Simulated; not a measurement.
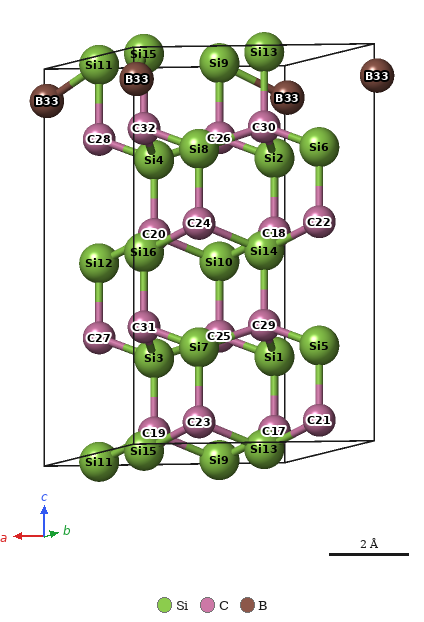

Figure 1. The starting structure (ball-and-stick view of the cell of the calculation, seen at an oblique angle; atoms are numbered from 1 in the order of the input). An atom can appear more than once, as a periodic image.

## Geometry relaxation of Si$_{16}$BC$_{16}$ (charge +1) (part 1 of 3)

The run: geometry relaxation of Si$_{16}$BC$_{16}$ (defect cell, 33 atoms in the cell, total charge +1). Method and program: DFT PBE, scalar-relativistic, plane waves, PAW, no spin polarisation.

The structure derives from a Materials Project entry. It belongs to a series of runs on one base structure; here: B interstitial, charge +1, atoms relaxed. Figures and captions count atoms from 1; the log counts them from 0 in places.

Input
```yaml
crystal:
  lattice:
    - [3.0919365181, -5.3553911431, 0.0]
    - [-6.1838730361, 0.0, 0.0]
    - [0.0, 0.0, -10.1485845747]
  atoms:
    - { symbol: Si, position: [0.1666666667, 0.3333333333, 0.2502091465] }
    - { symbol: Si, position: [0.1666666667, 0.3333333333, 0.7502091465] }
    - { symbol: Si, position: [0.6666666667, 0.3333333333, 0.2502091465] }
    - { symbol: Si, position: [0.6666666667, 0.3333333333, 0.7502091465] }
    - { symbol: Si, position: [0.1666666667, 0.8333333333, 0.2502091465] }
    - { symbol: Si, position: [0.1666666667, 0.8333333333, 0.7502091465] }
    - { symbol: Si, position: [0.6666666667, 0.8333333333, 0.2502091465] }
    - { symbol: Si, position: [0.6666666667, 0.8333333333, 0.7502091465] }
    - { symbol: Si, position: [0.3333333333, 0.1666666667, 0.0002091465] }
    - { symbol: Si, position: [0.3333333333, 0.1666666667, 0.5002091465] }
    - { symbol: Si, position: [0.8333333333, 0.1666666667, 0.0002091465] }
    - { symbol: Si, position: [0.8333333333, 0.1666666667, 0.5002091465] }
    - { symbol: Si, position: [0.3333333333, 0.6666666667, 0.0002091465] }
    - { symbol: Si, position: [0.3333333333, 0.6666666667, 0.5002091465] }
    - { symbol: Si, position: [0.8333333333, 0.6666666667, 0.0002091465] }
    - { symbol: Si, position: [0.8333333333, 0.6666666667, 0.5002091465] }
    - { symbol: C, position: [0.1666666667, 0.3333333333, 0.0622908535] }
    - { symbol: C, position: [0.1666666667, 0.3333333333, 0.5622908535] }
    - { symbol: C, position: [0.6666666667, 0.3333333333, 0.0622908535] }
    - { symbol: C, position: [0.6666666667, 0.3333333333, 0.5622908535] }
    - { symbol: C, position: [0.1666666667, 0.8333333333, 0.0622908535] }
    - { symbol: C, position: [0.1666666667, 0.8333333333, 0.5622908535] }
    - { symbol: C, position: [0.6666666667, 0.8333333333, 0.0622908535] }
    - { symbol: C, position: [0.6666666667, 0.8333333333, 0.5622908535] }
    - { symbol: C, position: [0.3333333333, 0.1666666667, 0.3122908535] }
    - { symbol: C, position: [0.3333333333, 0.1666666667, 0.8122908535] }
    - { symbol: C, position: [0.8333333333, 0.1666666667, 0.3122908535] }
    - { symbol: C, position: [0.8333333333, 0.1666666667, 0.8122908535] }
    - { symbol: C, position: [0.3333333333, 0.6666666667, 0.3122908535] }
    - { symbol: C, position: [0.3333333333, 0.6666666667, 0.8122908535] }
    - { symbol: C, position: [0.8333333333, 0.6666666667, 0.3122908535] }
    - { symbol: C, position: [0.8333333333, 0.6666666667, 0.8122908535] }
    - { symbol: B, position: [-0.0042711889, 0.0193363585, 0.9186222968] }
total_charge: 1
basis:
  ecutwfc: 420
  xc_grid: 2
kpoints:
  mp_grid: { grid: [2, 2, 2], shift: [0.0, 0.0, 0.0] }
hamiltonian:
  xc: pbe
scf:
  occupations: { method: gaussian, width: 0.02 }
output:
  forces: true
  stress: false
  eigenvalues: true
  write_density: true
  write_potential: true
  elf: true
  volumetric_format: npy
relax:
  adjacent_minimum: "off"
  f_tol: 0.02
  max_steps: 60
```

Machine: 4 threads of Intel Xeon (Granite Rapids), 96 GiB of memory available, shared host.

Launch command:
```bash
dft run input.yaml --threads 4 --pin off --max-ram 10240MiB --backend cpu --events-out ev --progress --plain --runs-dir out
```

What the program printed
```
Engine: dft, x86_64-unknown-linux-gnu
Pseudopotentials: kind: paw
Pseudopotential: Si, paw, valence charge 4, recommended cutoff 420 eV (normal), Si.paw
Pseudopotential: C, paw, valence charge 4, recommended cutoff 420 eV (normal), C.paw
Pseudopotential: B, paw, valence charge 3, recommended cutoff 420 eV (normal), B.paw
Functional definition: PBE
  parameter kappa = 0.804
  parameter beta = 0.06672455060314922
  exchange = pbe_x(kappa = kappa, mu = beta*pi^2/3)
  correlation = pbe_c(beta = beta)
Crystal: 33 atoms, lattice volume = 336.091 Å³
Basis set: ecut = 420 eV, 6579 PW (Γ), exchange–correlation on 90×90×144 points (8 copies of the dense FFT grid, shifted against one another)
Bands: 98, of which v1, the nominal top of the filled ones, is band 65 counted from 1 (64 counted from 0)
Symmetry: 1 space group operations
Space group: P1 (ITA 1), of the structure as read, at distance tolerance 7.0e-5 Å
k-points: 8
Non-local potential: Si, projectors of the file, l = 0: 2, l = 1: 2, l = 2: 2
Non-local potential: C, projectors of the file, l = 0: 2, l = 1: 2, l = 2: 1
Non-local potential: B, projectors of the file, l = 0: 2, l = 1: 2, l = 2: 1
PAW form: soft (Blöchl's): semilocal exchange-correlation on the pseudo side does not see the compensation charge
PAW one-centre angular grid: Si, 110 points (default); XC on 64 Gauss nodes
PAW one-centre angular grid: C, 110 points (default); XC on 64 Gauss nodes
PAW one-centre angular grid: B, 110 points (default); XC on 64 Gauss nodes
Initial density: superposition of atomic densities (neutral atoms scaled as one to the charged cell's electrons: chi_scale 0, normalization atom), corrected by the library's trained network
Initial wavefunctions: pseudopotential atomic-orbital guess
Functional: x = pbe(κ = 0.804, μ = 0.2195149727645171), c = pbe(β = 0.06672455060314922)
SCF iter   1: F=—  HF=-14352.527110 eV  |F-HF|=—  |Δ(HF+E_count)|=         —  Δρ=6.44e-3  dr2=2.07e-1  ethr=1.77e-3  ⟨swp⟩=6.0  Hψ=3558  notcnv=0  defer=114
preconditioner: auto → Resta (q_TF=auto, 2.329 Å⁻¹)  ε∞=4.9  [insulator: Δε(μ)=1.285 eV  Ē_g=11.678 eV  σ=0.020 eV  W_gap=1.00  n_scr=66 (ndim 8)  ℏωp=23.1 eV  f_vac=0.000  D(μ)=0.00/eV (n_scr^D=0)  ε∞_Penn≈4.9]
SCF iter   2: F=—  HF=-14352.481411 eV  |F-HF|=—  |Δ(HF+E_count)|=   4.57e-2  Δρ=2.46e-3  dr2=2.22e-2  ethr=1.59e-4  ⟨swp⟩=2.9  Hψ=1298  notcnv=0  defer=218
SCF iter   3: F=—  HF=-14352.477728 eV  |F-HF|=—  |Δ(HF+E_count)|=   3.68e-3  Δρ=8.66e-4  dr2=2.47e-3  ethr=1.71e-5  ⟨swp⟩=2.0  Hψ=994  notcnv=0  defer=222
SCF iter   4: F=—  HF=-14352.478047 eV  |F-HF|=—  |Δ(HF+E_count)|=   3.19e-4  Δρ=2.17e-4  dr2=1.99e-4  ethr=1.90e-6  ⟨swp⟩=2.0  Hψ=949  notcnv=0  defer=222
SCF iter   5: F=—  HF=-14352.478063 eV  |F-HF|=—  |Δ(HF+E_count)|=   1.64e-5  Δρ=7.08e-5  dr2=2.05e-5  ethr=1.53e-7  ⟨swp⟩=2.0  Hψ=1044  notcnv=0  defer=222
SCF iter   6: F=-14352.478069 eV  HF=-14352.478069 eV  |F-HF|=4.04e-8  |Δ(HF+E_count)|=   5.67e-6  Δρ=1.97e-5  dr2=1.69e-6  ethr=7.69e-9  ⟨swp⟩=18.4  Hψ=7081  notcnv=0
SCF 1 converged in 6 iterations: F = -14352.478069 eV  dr2 = 1.69e-6
  greatest PAW one-centre occupation: 0.686 electrons in one spin orbital (limit 2), on the B atom at site 32 (counted from 0), in its partial waves of l = 0
relax step   1: F+E_penalty+E_count = -14352.47806895 eV  Δ(F+E_penalty+E_count) = +0.000e0 eV  max|allowed force component| = 3.350e0 eV/Å  Δτ_max = 0.0000 Å  (6 SCF iters, dr2 threshold 1.00e-5 eV, accepted)
Initial density: handed on by an earlier stage of this run
Initial wavefunctions: those handed on with the density
iter 1 solved again at ethr=1.60e-4 eV; its pass at ethr=3.10e-3 eV (dr2=2.08e-1 eV) is discarded
SCF iter   1: F=—  HF=-14353.301124 eV  |F-HF|=—  |Δ(HF+E_count)|=         —  Δρ=6.29e-3  dr2=2.07e-1  ethr=1.60e-4  ⟨swp⟩=1.5  Hψ=2403  notcnv=0  defer=217
preconditioner: auto → Resta (q_TF=auto, 2.329 Å⁻¹)  ε∞=4.9  [insulator: Δε(μ)=1.161 eV  Ē_g=11.688 eV  σ=0.020 eV  W_gap=1.00  n_scr=66 (ndim 8)  ℏωp=23.1 eV  f_vac=0.000  D(μ)=0.00/eV (n_scr^D=0)  ε∞_Penn≈4.9]
SCF iter   2: F=—  HF=-14353.262579 eV  |F-HF|=—  |Δ(HF+E_count)|=   3.85e-2  Δρ=2.69e-3  dr2=2.15e-2  ethr=1.60e-4  ⟨swp⟩=2.6  Hψ=858  notcnv=0  defer=217
SCF iter   3: F=—  HF=-14353.258101 eV  |F-HF|=—  |Δ(HF+E_count)|=   4.48e-3  Δρ=1.02e-3  dr2=3.39e-3  ethr=1.65e-5  ⟨swp⟩=2.2  Hψ=1116  notcnv=0  defer=217
SCF iter   4: F=—  HF=-14353.257599 eV  |F-HF|=—  |Δ(HF+E_count)|=   5.03e-4  Δρ=2.26e-4  dr2=2.04e-4  ethr=2.61e-6  ⟨swp⟩=2.2  Hψ=1031  notcnv=0  defer=217
SCF iter   5: F=-14353.257588 eV  HF=-14353.257592 eV  |F-HF|=3.81e-6  |Δ(HF+E_count)|=   6.66e-6  Δρ=5.92e-5  dr2=1.46e-5  ethr=7.69e-8  ⟨swp⟩=17.4  Hψ=7557  notcnv=0
SCF 2 converged in 5 iterations: F = -14353.257588 eV  dr2 = 1.46e-5
  greatest PAW one-centre occupation: 0.664 electrons in one spin orbital (limit 2), on the B atom at site 32 (counted from 0), in its partial waves of l = 0
relax step   2: F+E_penalty+E_count = -14353.25758825 eV  Δ(F+E_penalty+E_count) = -7.795e-1 eV  max|allowed force component| = 3.223e0 eV/Å  Δτ_max = 0.0639 Å  (5 SCF iters, dr2 threshold 1.00e-4 eV, accepted)
iter 1 solved again at ethr=2.96e-4 eV; its pass at ethr=3.10e-3 eV (dr2=3.85e-1 eV) is discarded
SCF iter   1: F=—  HF=-14354.177975 eV  |F-HF|=—  |Δ(HF+E_count)|=         —  Δρ=8.85e-3  dr2=3.82e-1  ethr=2.96e-4  ⟨swp⟩=1.0  Hψ=2901  notcnv=0  defer=190
preconditioner: auto → Resta (q_TF=auto, 2.329 Å⁻¹)  ε∞=4.9  [insulator: Δε(μ)=0.762 eV  Ē_g=11.709 eV  σ=0.020 eV  W_gap=1.00  n_scr=66 (ndim 8)  ℏωp=23.1 eV  f_vac=0.000  D(μ)=0.00/eV (n_scr^D=0)  ε∞_Penn≈4.9]
SCF iter   2: F=—  HF=-14354.094681 eV  |F-HF|=—  |Δ(HF+E_count)|=   8.33e-2  Δρ=3.95e-3  dr2=4.37e-2  ethr=2.94e-4  ⟨swp⟩=3.1  Hψ=997  notcnv=0  defer=191
SCF iter   3: F=—  HF=-14354.084181 eV  |F-HF|=—  |Δ(HF+E_count)|=   1.05e-2  Δρ=1.23e-3  dr2=3.77e-3  ethr=3.36e-5  ⟨swp⟩=2.6  Hψ=1221  notcnv=0  defer=210
SCF iter   4: F=—  HF=-14354.083631 eV  |F-HF|=—  |Δ(HF+E_count)|=   5.50e-4  Δρ=2.46e-4  dr2=1.68e-4  ethr=2.90e-6  ⟨swp⟩=2.0  Hψ=1046  notcnv=0  defer=210
SCF iter   5: F=-14354.083629 eV  HF=-14354.083632 eV  |F-HF|=3.64e-6  |Δ(HF+E_count)|=   1.07e-6  Δρ=5.58e-5  dr2=1.29e-5  ethr=7.69e-8  ⟨swp⟩=17.9  Hψ=7688  notcnv=0
SCF 3 converged in 5 iterations: F = -14354.083629 eV  dr2 = 1.29e-5
  greatest PAW one-centre occupation: 0.648 electrons in one spin orbital (limit 2), on the C atom at site 18 (counted from 0), in its partial waves of l = 0
relax step   3: F+E_penalty+E_count = -14354.08362886 eV  Δ(F+E_penalty+E_count) = -8.260e-1 eV  max|allowed force component| = 2.102e0 eV/Å  Δτ_max = 0.1946 Å  (5 SCF iters, dr2 threshold 1.00e-4 eV, accepted)
SCF iter   1: F=—  HF=-14354.607775 eV  |F-HF|=—  |Δ(HF+E_count)|=         —  Δρ=8.41e-3  dr2=3.37e-1  ethr=2.58e-3  ⟨swp⟩=4.0  Hψ=1946  notcnv=0  defer=189
preconditioner: auto → Resta (q_TF=auto, 2.329 Å⁻¹)  ε∞=4.9  [insulator: Δε(μ)=0.393 eV  Ē_g=11.737 eV  σ=0.020 eV  W_gap=1.00  n_scr=66 (ndim 8)  ℏωp=23.1 eV  f_vac=0.000  D(μ)=0.00/eV (n_scr^D=0)  ε∞_Penn≈4.9]
SCF iter   2: F=—  HF=-14354.526065 eV  |F-HF|=—  |Δ(HF+E_count)|=   8.17e-2  Δρ=3.61e-3  dr2=3.92e-2  ethr=2.59e-4  ⟨swp⟩=3.0  Hψ=1058  notcnv=0  defer=207
SCF iter   3: F=—  HF=-14354.514948 eV  |F-HF|=—  |Δ(HF+E_count)|=   1.11e-2  Δρ=1.17e-3  dr2=4.02e-3  ethr=3.02e-5  ⟨swp⟩=2.8  Hψ=1037  notcnv=0  defer=212
SCF iter   4: F=—  HF=-14354.514031 eV  |F-HF|=—  |Δ(HF+E_count)|=   9.17e-4  Δρ=2.26e-4  dr2=1.51e-4  ethr=3.09e-6  ⟨swp⟩=2.0  Hψ=1137  notcnv=0  defer=212
SCF iter   5: F=-14354.514024 eV  HF=-14354.514024 eV  |F-HF|=5.19e-7  |Δ(HF+E_count)|=   6.62e-6  Δρ=5.81e-5  dr2=1.16e-5  ethr=7.69e-8  ⟨swp⟩=17.4  Hψ=7419  notcnv=0
SCF 4 converged in 5 iterations: F = -14354.514024 eV  dr2 = 1.16e-5
  greatest PAW one-centre occupation: 0.646 electrons in one spin orbital (limit 2), on the C atom at site 29 (counted from 0), in its partial waves of l = 0
relax step   4: F+E_penalty+E_count = -14354.51402373 eV  Δ(F+E_penalty+E_count) = -4.304e-1 eV  max|allowed force component| = 9.903e-1 eV/Å  Δτ_max = 0.2000 Å  (5 SCF iters, dr2 threshold 1.00e-4 eV, accepted)
SCF iter   1: F=—  HF=-14354.709763 eV  |F-HF|=—  |Δ(HF+E_count)|=         —  Δρ=6.86e-3  dr2=1.95e-1  ethr=1.75e-3  ⟨swp⟩=4.0  Hψ=1801  notcnv=0  defer=207
preconditioner: auto → Resta (q_TF=auto, 2.329 Å⁻¹)  ε∞=4.9  [insulator: Δε(μ)=0.223 eV  Ē_g=11.763 eV  σ=0.020 eV  W_gap=1.00  n_scr=66 (ndim 8)  ℏωp=23.1 eV  f_vac=0.000  D(μ)=0.00/eV (n_scr^D=0)  ε∞_Penn≈4.9]
SCF iter   2: F=—  HF=-14354.657882 eV  |F-HF|=—  |Δ(HF+E_count)|=   5.19e-2  Δρ=3.09e-3  dr2=3.10e-2  ethr=1.50e-4  ⟨swp⟩=3.0  Hψ=1149  notcnv=0  defer=212
SCF iter   3: F=—  HF=-14354.648524 eV  |F-HF|=—  |Δ(HF+E_count)|=   9.36e-3  Δρ=7.67e-4  dr2=1.76e-3  ethr=2.38e-5  ⟨swp⟩=2.8  Hψ=1140  notcnv=0  defer=213
SCF iter   4: F=—  HF=-14354.648177 eV  |F-HF|=—  |Δ(HF+E_count)|=   3.46e-4  Δρ=1.66e-4  dr2=7.66e-5  ethr=1.35e-6  ⟨swp⟩=2.0  Hψ=1063  notcnv=0  defer=213
SCF iter   5: F=-14354.648179 eV  HF=-14354.648181 eV  |F-HF|=1.29e-6  |Δ(HF+E_count)|=   3.19e-6  Δρ=4.11e-5  dr2=6.50e-6  ethr=5.89e-8  ⟨swp⟩=19.5  Hψ=8350  notcnv=0
SCF 5 converged in 5 iterations: F = -14354.648179 eV  dr2 = 6.50e-6
  greatest PAW one-centre occupation: 0.647 electrons in one spin orbital (limit 2), on the C atom at site 29 (counted from 0), in its partial waves of l = 0
relax step   5: F+E_penalty+E_count = -14354.64817937 eV  Δ(F+E_penalty+E_count) = -1.342e-1 eV  max|allowed force component| = 2.186e-1 eV/Å  Δτ_max = 0.1530 Å  (5 SCF iters, dr2 threshold 1.00e-4 eV, accepted)
SCF iter   1: F=—  HF=-14354.659345 eV  |F-HF|=—  |Δ(HF+E_count)|=         —  Δρ=1.91e-3  dr2=1.37e-2  ethr=7.64e-5  ⟨swp⟩=3.0  Hψ=1584  notcnv=0  defer=216
preconditioner: auto → Resta (q_TF=auto, 2.329 Å⁻¹)  ε∞=4.9  [insulator: Δε(μ)=0.175 eV  Ē_g=11.761 eV  σ=0.020 eV  W_gap=1.00  n_scr=66 (ndim 8)  ℏωp=23.1 eV  f_vac=0.000  D(μ)=0.00/eV (n_scr^D=0)  ε∞_Penn≈4.9]
SCF iter   2: F=—  HF=-14354.655591 eV  |F-HF|=—  |Δ(HF+E_count)|=   3.75e-3  Δρ=8.96e-4  dr2=2.60e-3  ethr=1.06e-5  ⟨swp⟩=2.0  Hψ=1203  notcnv=0  defer=216
SCF iter   3: F=—  HF=-14354.654837 eV  |F-HF|=—  |Δ(HF+E_count)|=   7.54e-4  Δρ=1.64e-4  dr2=7.48e-5  ethr=2.00e-6  ⟨swp⟩=2.0  Hψ=1088  notcnv=0  defer=216
SCF iter   4: F=—  HF=-14354.654825 eV  |F-HF|=—  |Δ(HF+E_count)|=   1.14e-5  Δρ=4.46e-5  dr2=5.90e-6  ethr=5.75e-8  ⟨swp⟩=2.0  Hψ=1067  notcnv=0  defer=216
SCF iter   5: F=-14354.654826 eV  HF=-14354.654826 eV  |F-HF|=1.51e-7  |Δ(HF+E_count)|=   2.95e-7  Δρ=1.00e-5  dr2=4.45e-7  ethr=2.30e-9  ⟨swp⟩=16.4  Hψ=6572  notcnv=0
SCF 6 converged in 5 iterations: F = -14354.654826 eV  dr2 = 4.45e-7
  greatest PAW one-centre occupation: 0.648 electrons in one spin orbital (limit 2), on the C atom at site 29 (counted from 0), in its partial waves of l = 0
relax step   6: F+E_penalty+E_count = -14354.65482554 eV  Δ(F+E_penalty+E_count) = -6.646e-3 eV  max|allowed force component| = 6.106e-2 eV/Å  Δτ_max = 0.0346 Å  (5 SCF iters, dr2 threshold 2.99e-6 eV, accepted)
SCF iter   1: F=—  HF=-14354.655641 eV  |F-HF|=—  |Δ(HF+E_count)|=         —  Δρ=4.01e-4  dr2=8.80e-4  ethr=5.81e-6  ⟨swp⟩=2.0  Hψ=1536  notcnv=0  defer=213
preconditioner: auto → Resta (q_TF=auto, 2.329 Å⁻¹)  ε∞=4.9  [insulator: Δε(μ)=0.203 eV  Ē_g=11.762 eV  σ=0.020 eV  W_gap=1.00  n_scr=66 (ndim 8)  ℏωp=23.1 eV  f_vac=0.000  D(μ)=0.00/eV (n_scr^D=0)  ε∞_Penn≈4.9]
SCF iter   2: F=—  HF=-14354.655439 eV  |F-HF|=—  |Δ(HF+E_count)|=   2.01e-4  Δρ=1.74e-4  dr2=1.00e-4  ethr=6.77e-7  ⟨swp⟩=2.0  Hψ=912  notcnv=0  defer=213
SCF iter   3: F=—  HF=-14354.655410 eV  |F-HF|=—  |Δ(HF+E_count)|=   2.88e-5  Δρ=5.08e-5  dr2=6.93e-6  ethr=7.71e-8  ⟨swp⟩=2.0  Hψ=945  notcnv=0  defer=213
SCF iter   4: F=—  HF=-14354.655487 eV  |F-HF|=—  |Δ(HF+E_count)|=   7.71e-5  Δρ=1.17e-5  dr2=4.66e-7  ethr=5.33e-9  ⟨swp⟩=2.0  Hψ=1088  notcnv=0  defer=213
SCF iter   5: F=-14354.655487 eV  HF=-14354.655487 eV  |F-HF|=6.67e-9  |Δ(HF+E_count)|=   3.45e-8  Δρ=3.21e-6  dr2=3.91e-8  ethr=7.69e-11  ⟨swp⟩=14.0  Hψ=5771  notcnv=0
SCF 7 converged in 5 iterations: F = -14354.655487 eV  dr2 = 3.91e-8
relax step   7: F+E_penalty+E_count = -14354.65548739 eV  Δ(F+E_penalty+E_count) = -6.619e-4 eV  max|allowed force component| = 2.323e-2 eV/Å  Δτ_max = 0.0034 Å  (5 SCF iters, accepted)
SCF iter   1: F=—  HF=-14354.655506 eV  |F-HF|=—  |Δ(HF+E_count)|=         —  Δρ=1.31e-4  dr2=9.69e-5  ethr=6.77e-7  ⟨swp⟩=2.1  Hψ=1515  notcnv=0  defer=61
preconditioner: auto → Resta (q_TF=auto, 2.329 Å⁻¹)  ε∞=4.9  [insulator: Δε(μ)=0.196 eV  Ē_g=11.761 eV  σ=0.020 eV  W_gap=1.00  n_scr=66 (ndim 8)  ℏωp=23.1 eV  f_vac=0.000  D(μ)=0.00/eV (n_scr^D=0)  ε∞_Penn≈4.9]
SCF iter   2: F=—  HF=-14354.655558 eV  |F-HF|=—  |Δ(HF+E_count)|=   5.17e-5  Δρ=5.73e-5  dr2=9.01e-6  ethr=7.45e-8  ⟨swp⟩=2.0  Hψ=936  notcnv=0  defer=63
SCF iter   3: F=—  HF=-14354.655556 eV  |F-HF|=—  |Δ(HF+E_count)|=   2.30e-6  Δρ=1.78e-5  dr2=7.24e-7  ethr=6.93e-9  ⟨swp⟩=2.0  Hψ=1050  notcnv=0  defer=63
SCF iter   4: F=-14354.655555 eV  HF=-14354.655555 eV  |F-HF|=7.77e-9  |Δ(HF+E_count)|=   6.95e-8  Δρ=3.53e-6  dr2=3.80e-8  ethr=7.69e-11  ⟨swp⟩=13.5  Hψ=5590  notcnv=0
SCF 8 converged in 4 iterations: F = -14354.655555 eV  dr2 = 3.80e-8
relax step   8: F+E_penalty+E_count = -14354.65555544 eV  Δ(F+E_penalty+E_count) = -6.805e-5 eV  max|allowed force component| = 4.441e-3 eV/Å  Δτ_max = 0.0013 Å  (4 SCF iters, accepted)
```

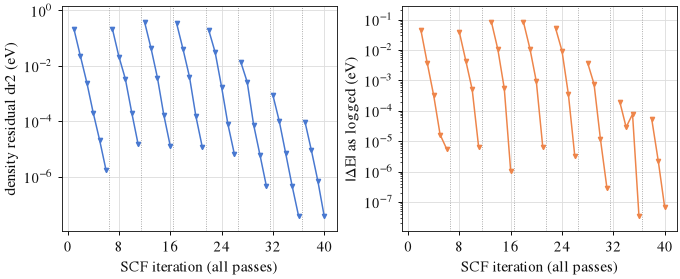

Figure 2. Convergence of the self-consistent field: density residual dr2 and size of the energy change against the SCF iteration. The dotted lines part the SCF passes of the relaxation: geometry steps, rejected trials and re-solves on a re-selected basis. The 8 passes take 4 to 6 iterations each, 40 in all.
